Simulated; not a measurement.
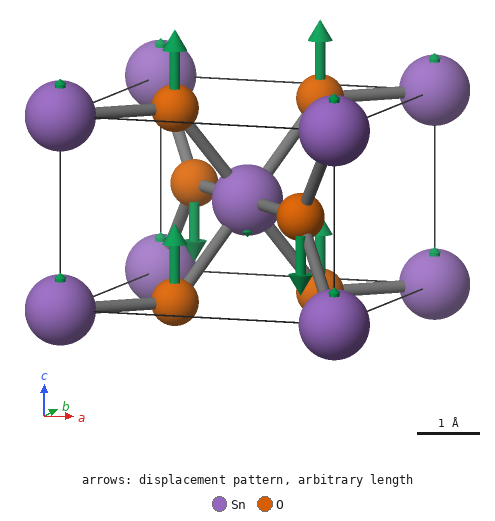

Normal modes of crystalline SnO2, space group P4₂/mnm (No. 136), at the zone centre. The optical levels lie at 119, 151, 241 (×2), 284 (×2), 372, 460, 466 (×2), 563, 598 (×2), 625, 764 cm⁻¹. One mode is drawn. The green arrows are the displacements of the atoms (eigenvector over the root of the mass), of arbitrary overall length and sign. The picture is a ball-and-stick view of the cell of the calculation, seen slightly off an axis.

All numbers below come from an electronic-structure code, DFT r2SCAN, scalar-relativistic, plane waves, PAW. Set-up: plane-wave cutoff 500 eV; k-point mesh 6 × 6 × 8; occupations gaussian; smearing width 0.05 eV; no spin polarisation.

Frequencies are those without the non-analytic (LO–TO) term.

Which of these frequencies is the drawn mode's?

Answer. The level at 563 cm⁻¹. This is the B₁u mode, optical level 8 of 11, counted from below, silent by symmetry (neither infrared- nor Raman-active). All motion is along c; atoms of one kind move against one another, with no net shift of any sublattice; it stretches short O–Sn bonds (2.07 Å); the kinetic energy is shared as O 92 %, Sn 8 %.

Timing: a run of the r2SCAN phonon calculation behind this took 2.7 min of wall time on 2 threads of AMD EPYC 7R43 (Zen 3), with a peak memory of 1 GiB. The command was `dft run input.yaml --threads 2 --pin off --max-ram 5120MiB --backend cpu --events-out ev --progress --plain --runs-dir out`. The host was shared, so the time is rough. The program was a development build.
